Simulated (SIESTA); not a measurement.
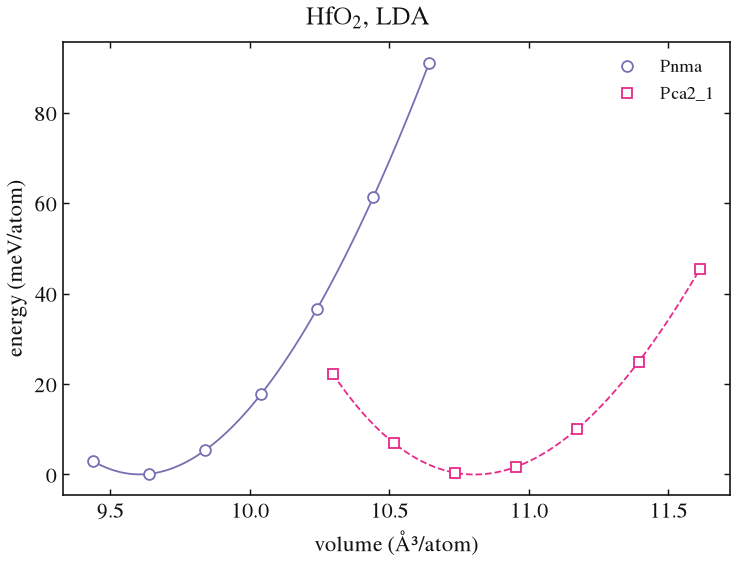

The figure shows the energy against volume, with one curve for each structure, for HfO₂. Each energy curve has its own zero, so the curves don't rank the structures.

How it was computed, with SIESTA 5.4.2: DFT in numerical atomic orbitals with pseudopotentials, no spin polarisation; energies at scaled volumes of the given cell, shape and fractions fixed, counted from the fit's minimum, third-order Birch-Murnaghan fit. Level: LDA.

- occupations: Fermi–Dirac
- smearing width: 0.05 eV
- potentials: PseudoDojo 0.4 standard, converted to PSML, two zetas on semicore shells

Settings that differ: Pnma: k mesh 4×6×3; Pca2_1: k mesh 4×4×4.

### Order the curves by fitted equilibrium volume, smallest first.

Pnma 9.606, Pca2_1 10.806 Å³/atom.

### Order the curves by fitted bulk modulus, smallest first.

Pca2_1 274.3, Pnma 312.8 GPa.

Limits of the calculation: mulliken charges of long orbitals; short basis over semicore shells; shape and atomic fractions are frozen while scaling, which makes layered, chain and framework solids too stiff.

Wall times with 12 atoms in the input, where recorded: LDA single point (6 runs), 4 to 4.6 min each; LDA equation of state (2 runs), 22 to 31 min each. They ran on one thread of Arm Neoverse V2 or Intel Xeon 6975P-C (Granite Rapids). Each time covers all that its run computed. The hosts were shared, so the times are rough.
